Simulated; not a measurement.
System: CuP₂, space group P2_1/c, 12 atoms in the cell.

```yaml
crystal:
  lattice:
    - [5.88769, 0.00000, 0.00000]
    - [0.00000, 4.87799, 0.00000]
    - [2.94332, 0.00000, 7.04565]
  atoms:
    - { symbol: P, position: [0.82610, 0.11470, 0.58050] }
    - { symbol: P, position: [0.67390, 0.61470, 0.91950] }
    - { symbol: P, position: [0.17390, 0.88530, 0.41950] }
    - { symbol: P, position: [0.32610, 0.38530, 0.08050] }
    - { symbol: Cu, position: [0.72770, 0.46050, 0.41580] }
    - { symbol: Cu, position: [0.77230, 0.96050, 0.08420] }
    - { symbol: Cu, position: [0.27230, 0.53950, 0.58420] }
    - { symbol: Cu, position: [0.22770, 0.03950, 0.91580] }
    - { symbol: P, position: [0.55040, 0.77880, 0.69890] }
    - { symbol: P, position: [0.94960, 0.27880, 0.80110] }
    - { symbol: P, position: [0.44960, 0.22120, 0.30110] }
    - { symbol: P, position: [0.05040, 0.72120, 0.19890] }
```

Method: DFT with PBE, PAW plane waves, no spin polarisation, 5×5×4 k mesh, 420 eV cutoff, Fermi-Dirac smearing of 0.1 eV.

What will the band structure look like? The path is Γ–Z–D–B–Γ–A–E–Z–C2–Y2–Γ.

The material is gapped. The gap along this path is 0.84 eV, from the valence-band top between Γ and Z to the conduction-band bottom between B and Γ; the smallest direct gap, between B and Γ, is only slightly larger at 0.87 eV. The direct gaps are 1.09 eV at Γ, 2.19 eV at A and 1.77 eV at C2.

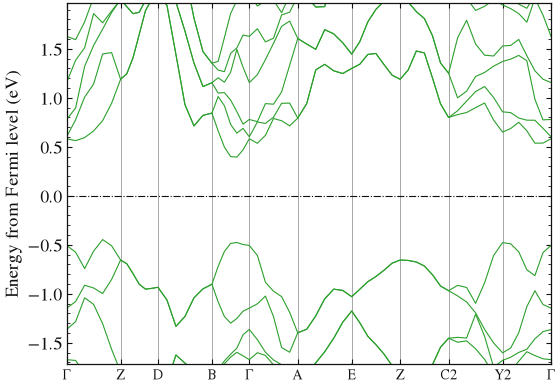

Band structure. Energies are counted from the Fermi level. The path runs straight from each named point to the next. The path has few k points, so lines between them are rough.

Time and hardware: the run behind this (12 atoms in its input) took 3 min of wall time on one thread (processor not recorded). The program was a development build.
